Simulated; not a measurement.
NaAsF6 (space group R-3, No. 148): the geometry relaxed with DFT PBEsol, scalar-relativistic, plane waves, PAW.

```yaml
crystal:
  lattice:
    - [5.38014, 0.00000, 0.00000]
    - [-2.69007, 4.65933, 0.00000]
    - [0.00000, 0.00000, 14.18745]
  atoms:
    - { symbol: Na, position: [0.33333, 0.66667, 0.16667] }
    - { symbol: As, position: [0.00000, 0.00000, 0.00000] }
    - { symbol: F, position: [0.94714, 0.58092, 0.26210] }
    - { symbol: F, position: [0.63378, 0.05286, 0.26210] }
    - { symbol: F, position: [0.41908, 0.36622, 0.26210] }
    - { symbol: F, position: [0.71953, 0.75242, 0.07124] }
    - { symbol: F, position: [0.03289, 0.28047, 0.07124] }
    - { symbol: F, position: [0.24758, 0.96711, 0.07124] }
    - { symbol: Na, position: [0.00000, 0.00000, 0.50000] }
    - { symbol: As, position: [0.66667, 0.33333, 0.33333] }
    - { symbol: F, position: [0.61380, 0.91425, 0.59543] }
    - { symbol: F, position: [0.30044, 0.38620, 0.59543] }
    - { symbol: F, position: [0.08575, 0.69956, 0.59543] }
    - { symbol: F, position: [0.38620, 0.08575, 0.40457] }
    - { symbol: F, position: [0.69956, 0.61380, 0.40457] }
    - { symbol: F, position: [0.91425, 0.30044, 0.40457] }
    - { symbol: Na, position: [0.66667, 0.33333, 0.83333] }
    - { symbol: As, position: [0.33333, 0.66667, 0.66667] }
    - { symbol: F, position: [0.28047, 0.24758, 0.92876] }
    - { symbol: F, position: [0.96711, 0.71953, 0.92876] }
    - { symbol: F, position: [0.75242, 0.03289, 0.92876] }
    - { symbol: F, position: [0.05286, 0.41908, 0.73790] }
    - { symbol: F, position: [0.36622, 0.94714, 0.73790] }
    - { symbol: F, position: [0.58092, 0.63378, 0.73790] }
```

Analyse the octahedral framework, with x, y, z the pseudocubic axes in the order of the Glazer symbol.

Na and As at the centres, F at the shared corners, nothing in the cavities: a perovskite-type framework of corner-sharing octahedra with the large cavities empty (ReO3 type).

About x: out of phase, 12.0°; about y: out of phase, 12.0°; about z: out of phase, 12.0°. Glazer symbol a⁻a⁻a⁻ (angles are the components of the best-fitting rigid rotation, averaged over the octahedra).

Na–F–As angles along x: 146.3°; along y: 146.3°; along z: 146.3°.

Na and As are ordered in the rock-salt pattern: every octahedron is linked to six of the other kind.

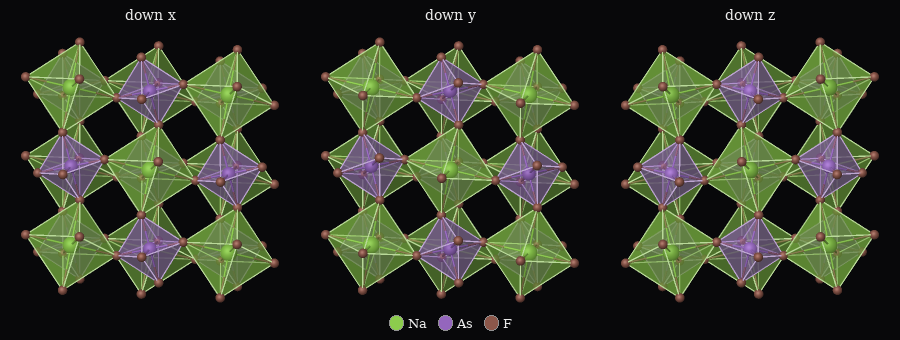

Blocks of 3 × 3 × 3 octahedra, seen down the three pseudocubic axes x, y and z (centre-to-centre directions).

The PBEsol cell relaxation behind this (8 atoms in its input) needed 6.2 s on 4 threads of Intel Xeon Platinum 8259CL (Skylake/Cascade Lake), with a peak memory of 0.61 GiB. Command: `dft run input.yaml --threads 4 --pin off --max-ram 9216MiB --backend cpu --events-out ev --progress --plain --runs-dir out`. The host was shared with other jobs. The program was a development build.
